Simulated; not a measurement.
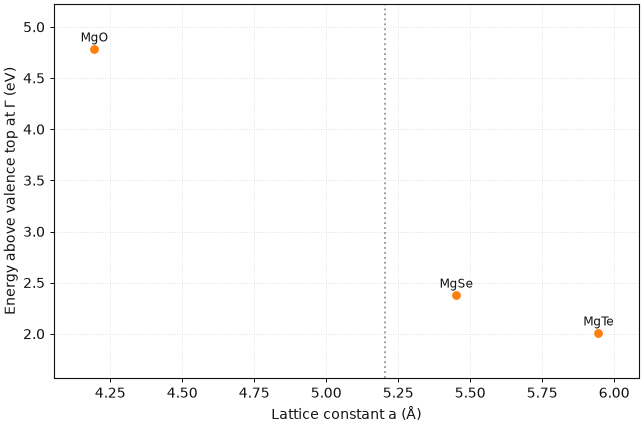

Lowest conduction level at Γ, counted from the valence-band top at Γ, for four rocksalt crystals against the lattice constant, each in its database cell. All by LAPW with LDA, without spin-orbit coupling, no moments; potentials: all-electron LAPW.

| compound | a (Å) | k mesh | Γ (eV) | smallest gap found (eV) |
| --- | --- | --- | --- | --- |
| MgO | 4.194 | 11×11×11 | 4.78 | 4.78 |
| MgSe | 5.451 | 8×8×8 | 2.38 | 1.66 |
| MgTe | 5.945 | 8×8×8 | 2.01 | 0.36 |

### MgS (a = 5.203 Å, dotted line) is left out. Estimate its value at Γ.

A straight line through the other values at Γ gives 3.05 eV. The run gives 3.48 eV at Γ, so the line misses by 0.44 eV: a straight line in the lattice constant doesn't capture this level.

### How does the value at Γ change from O to Te?

MgO 4.78, MgS 3.48, MgSe 2.38 and MgTe 2.01 eV: it falls at each step to the heavier element.

LDA, GGA and most meta-GGA functionals understate gaps. Spin-orbit coupling is left out, which matters for Te and Se. MgO: the cell is a database's computed one. The usual form of MgTe is wurtzite or NiAs-type. The cells aren't all at rest for this functional, so they lie at different pressures. In MgS, MgSe and MgTe the smallest gap lies off the points plotted.

Run times: 4 timed runs behind this (inputs of 2 atoms) took 3.8 to 7.9 s of wall time each, on one thread of various Arm Neoverse and Intel Xeon processors (where recorded). Among them: LDA single point, 3.8 s; LDA band structure, 5.3 s. The times give a sense of scale, and aren't a controlled comparison. Some hosts were shared, so the times are rough. The program was a development build.
